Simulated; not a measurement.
## A series of single points on SnSe

System: SnSe (P4/nmm, 4 atoms in the cell).
Method: DFT r2SCAN, scalar-relativistic, plane waves, PAW, no spin polarisation.

The 6 runs differ only in the geometry, by a strain of the cell at fixed fractional positions. Against run 3, the strain is εxx = η and εyy = η. The structure derives from a Materials Project entry.

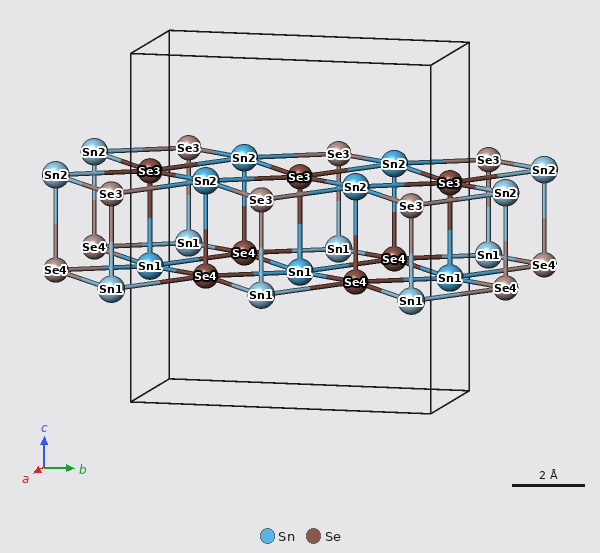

Figure 1. The structure of run 3 (ball-and-stick view of the 1 × 2 repeat of the cell, with the vacuum cut short, seen slightly off an axis; neighbours outside the cell are drawn fainter; atoms are numbered from 1 in the order of the input).

**Input of run 3**
```yaml
crystal:
  lattice:
    - [4.3067540562, 0.0, 0.0]
    - [0.0, 4.3067540562, 0.0]
    - [0.0, 0.0, 10.99069213]
  atoms:
    - { symbol: Sn, position: [0.5, 0.0, 0.37222911] }
    - { symbol: Sn, position: [0.0, 0.5, 0.62777089] }
    - { symbol: Se, position: [0.5, 0.0, 0.61603949] }
    - { symbol: Se, position: [0.0, 0.5, 0.38396051] }
basis:
  ecutwfc: 520.0
kpoints:
  mp_grid: { grid: [6, 6, 4] }
hamiltonian:
  xc: r2scan
scf:
  occupations: { method: gaussian, width: 0.05 }
output:
  forces: true
  stress: true
  eigenvalues: true
```

Command:
```bash
dft run input.yaml --threads 1 --pin off --max-ram 2560MiB --backend cpu --events-out ev --progress --plain --runs-dir out
```

Run 2 differs from it as follows:
```diff
-    - [4.3067540562, 0.0, 0.0]
-    - [0.0, 4.3067540562, 0.0]
+    - [4.263900782, 0.0, 0.0]
+    - [0.0, 4.263900782, 0.0]
```

**Results, with one run withheld**

```csv
run,strain parameter η (%),"free energy per atom, from the lowest run given (meV)",pressure (GPa),gap on the mesh (eV)
1,−1.9900,5.21,0.93,1.60
2,−0.9950,?,?,?
3,0.0000,0.00,−0.27,1.78
4,0.9950,4.32,−0.76,1.78
5,1.2438,6.04,−0.88,1.79
6,1.4925,8.00,−0.99,1.79
```

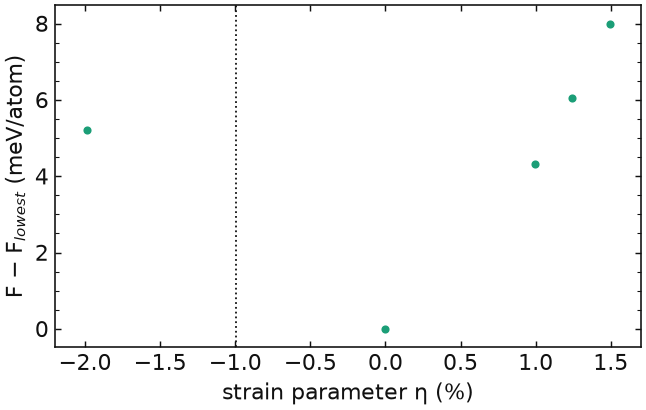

Figure 2. Free energy per atom of the runs given; the dotted line marks run 2.

Estimate the energy of run 2 from the others.

A cubic polynomial in the coordinate, fitted to the 5 runs given, misses them by under 0.01 meV per atom. With x = η − 0.3483, it reads F = 1.0301 + 3.7214 x + 2.1649 x² − 0.081697 x³ (meV per atom). At run 2 it gives 0.14 meV per atom, and the run itself gives 0.13. The fit has its minimum at η = −0.4730 %. The gap on the mesh goes, without turning, from 1.60 eV in run 1 to 1.79 eV in run 6; run 2 has 1.72 eV. These are gaps of this functional on this mesh, which can miss the band edges; they aren't the measured gap.

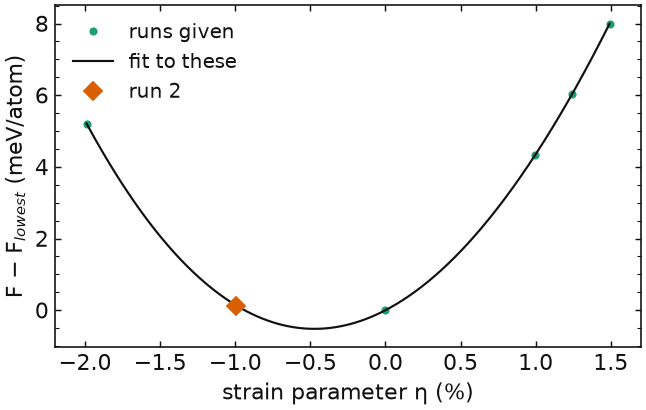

Figure 3. The fit and the withheld run.

**Output, shortened to warnings, some set-up lines, iterations and results (run 2)**
```
Basis set: ecut = 520 eV, 5353 PW (Γ), exchange–correlation on 128×128×360 points (64 copies of the dense FFT grid, shifted against one another)
Symmetry: 16 space group operations
k-points: 30 of 144
Initial density: superposition of atomic densities (neutral atoms: chi_scale 0, normalization atom), corrected by the library's trained network
[...]
SCF iter   1: F=—  HF=-23034.979384 eV  |F-HF|=—  |Δ(HF+E_count)|=         —  Δρ=3.83e-3  dr2=3.99e-2  dr2_τ=7.78e-3  ethr=1.77e-3  ⟨swp⟩=7.0  Hψ=4538  notcnv=0
SCF iter   2: F=—  HF=-23034.995211 eV  |F-HF|=—  |Δ(HF+E_count)|=   1.58e-2  Δρ=1.61e-3  dr2=5.17e-3  dr2_τ=2.89e-4  ethr=6.65e-5  ⟨swp⟩=3.2  Hψ=2358  notcnv=0  defer=49
SCF iter   3: F=—  HF=-23034.997490 eV  |F-HF|=—  |Δ(HF+E_count)|=   2.28e-3  Δρ=6.61e-4  dr2=7.81e-4  dr2_τ=1.78e-5  ethr=8.62e-6  ⟨swp⟩=2.9  Hψ=1928  notcnv=0  defer=49
SCF iter   4: F=—  HF=-23034.998167 eV  |F-HF|=—  |Δ(HF+E_count)|=   6.77e-4  Δρ=1.19e-4  dr2=3.12e-5  dr2_τ=8.89e-7  ethr=1.30e-6  ⟨swp⟩=2.0  Hψ=1362  notcnv=0  defer=49
SCF iter   5: F=—  HF=-23034.998256 eV  |F-HF|=—  |Δ(HF+E_count)|=   8.97e-5  Δρ=3.89e-5  dr2=6.52e-6  dr2_τ=1.76e-7  ethr=5.20e-8  ⟨swp⟩=3.0  Hψ=2377  notcnv=0  defer=49
SCF iter   6: F=—  HF=-23034.998257 eV  |F-HF|=—  |Δ(HF+E_count)|=   9.62e-7  Δρ=1.48e-5  dr2=3.52e-7  dr2_τ=1.50e-8  ethr=1.09e-8  ⟨swp⟩=2.0  Hψ=1511  notcnv=0  defer=49
SCF iter   7: F=-23034.998259 eV  HF=-23034.998259 eV  |F-HF|=3.92e-9  |Δ(HF+E_count)|=   1.41e-6  Δρ=3.37e-6  dr2=3.05e-8  dr2_τ=6.53e-10  ethr=1.67e-10  ⟨swp⟩=10.7  Hψ=4878 …
SCF 1 converged in 7 iterations: F = -23034.998259 eV  dr2 = 3.05e-8
SCF converged after 7 iterations
Free energy (F): -23034.998259 eV
Harris-Foulkes:  -23034.998259 eV  (|F-HF|=3.92e-9)
Internal energy: -23034.998259 eV  (E = F + TS)
E sigma→0 (E₀):  -23034.998259 eV
Fermi energy:    3.312674 eV
--- Per-component energies (eV) ---
  E_band       = -1352.503954
  E_kinetic    = 607.333564
  E_local      = -16505.527385  (includes V_loc(G=0)·N_el)
  E_nonlocal   = -1257.468341
  E_hartree    = 8251.745168
  E_xc         = -947.568960
  E_vxc        = -421.993417  (∫ρ·V_xc dr)
  E_paw        = -12161.289544  (= ΣΔE_a)
  E_vpaw       = -302.280991  (= ΣTr[D̂ρ^β])
  E_aug_tail   = -0.000416  (compensation charges beyond the density's cutoff)
  E_vtau       = 23.952363  (kinetic-family band-sum trace: ∫τ·v_τ [+ j·A + Jᵃ·Aᵃ] dr)
  E_ewald      = -1020.163444
  E_core_change = -2.058901  (= ΣΔE_core)
  E_smearing   = -0.000000  (= −TS)
  E_closure    = -0.000000  (closes the sum)
  Σ components = -23034.998259   (vs F -23034.998259, Δ=0.00e0)
--- Forces (eV/Å), atoms counted from 1 ---
  atom   1  Sn     0.00000000     0.00000000    -0.03513953
  atom   2  Sn     0.00000000     0.00000000     0.03513953
  atom   3  Se     0.00000000     0.00000000    -0.00144410
  atom   4  Se     0.00000000     0.00000000     0.00144410
  max |Σ_I F_I| component: 0.00e0 eV/Å
--- Stress (GPa, compression-positive) ---
        0.401649       0.000000       0.000000
        0.000000       0.401649       0.000000
        0.000000       0.000000       0.073996
  P = ⅓ Tr σ = 0.2924 GPa (2.924 kbar)
```

Timing: 6 timed runs behind this (r2SCAN single point; inputs of 4 atoms) took 17 to 19 s of wall time each (median 19 s), on one thread of Intel Xeon 6975P-C (Granite Rapids). The hosts were shared with other jobs. The program was a development build.
